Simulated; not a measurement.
Start from this file.

```xyz
2
Lattice="3.2765 0.0000 0.0000 0.0000 3.2765 0.0000 0.0000 0.0000 3.2765" Properties=species:S:1:pos:R:3 pbc="T T T"
Zr    1.6382    1.6382    1.6382
Os    0.0000    0.0000    0.0000
```

**Work out the structure from the coordinates.**

The compound is ZrOs. The structure has Pm-3m (No. 221) symmetry and a primitive cubic lattice. This arrangement goes by the name caesium chloride (CsCl, B2) type. Content of the cell: 1 Zr, 1 Os (Z = 1). The Zr atoms are each bonded to eight Os in a cubic arrangement at 2.84 Å. The coordination shell of Os holds eight Zr in a cubic arrangement at 2.84 Å. Not all metal-metal contacts are counted. The bonds build a three-dimensional framework.

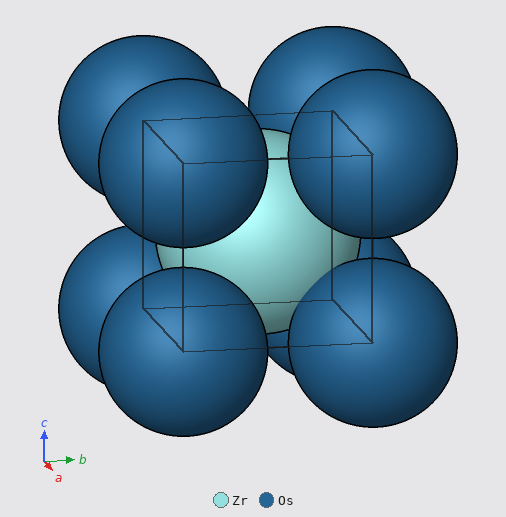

We look at a space-filling model of the crystal slightly off an axis. Atoms at the boundary of the conventional unit cell (the box) are drawn once for each face, edge or corner they touch. Colours: zirconium light teal, osmium blue.

The model was built from a structure listed in the Materials Project. Earlier steps of the study may have refined or changed the cell and positions. It went into a calculation with the program.

At this level of theory the cell isn't at rest (stretched, at -4 GPa), so its distances can differ from those at equilibrium, the more so the softer the solid.

Timing: the PBE+D3(BJ) single point behind this (2 atoms in its input) took 0.97 s of wall time on one thread of Arm Neoverse V1, with a peak memory of 0.28 GiB. Command: `dft run input.yaml --threads 1 --pin off --max-ram 2048MiB --backend cpu --events-out ev --progress --plain --runs-dir out`. The host was shared, and the program was a development build.
